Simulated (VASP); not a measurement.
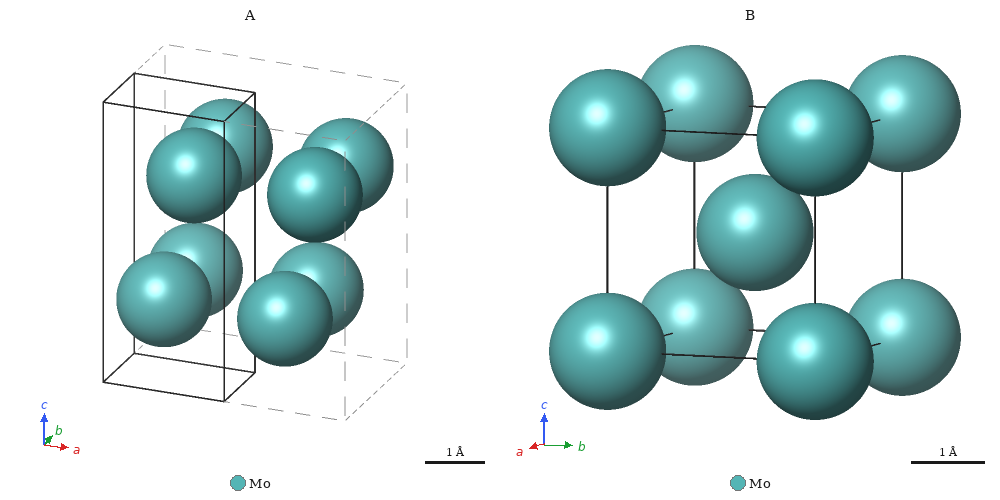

Two structures of Mo, each relaxed (cell and atoms) at zero pressure; conventional cells in solid outline, small ones repeated, each panel with its own scale. Alike in all runs: VASP 6.6.1; functional PBEsol; VASP's PAW PBE potentials, release 64 (Mo); cutoff 580 eV; occupations gaussian, width 0.1 eV; no spin polarisation; no spin-orbit coupling. The k meshes have like spacings.

> Name the structure in each panel.

A: hexagonal close-packed (Mg type), P6₃/mmc; B: body-centred cubic (W type), Im-3m.

> Which of these is lowest in energy, and how far above it do the others lie?

B, then A (+459 meV/atom), static energies at zero smearing.

> Collect the results in a table.

| panel | space group | E − E(lowest) (meV/atom) | volume (Å³/atom) |
| --- | --- | --- | --- |
| B | Im-3m | 0 | 15.2 |
| A | P6₃/mmc | 459 | 15.5 |

The starts are database entries or structure types tried for this composition, and the most stable form need not be among them.

Timing: of two timed runs behind this (PBEsol cell relaxation), the shorter took 56 s of wall time and the longer 2.5 min, on one MPI rank of Intel Xeon 6975P-C (Granite Rapids) or Intel Xeon Platinum 8488C (Sapphire Rapids). Launch command: `mpirun -np 1 vasp_std > vasp.out`. The hosts were shared with other jobs.
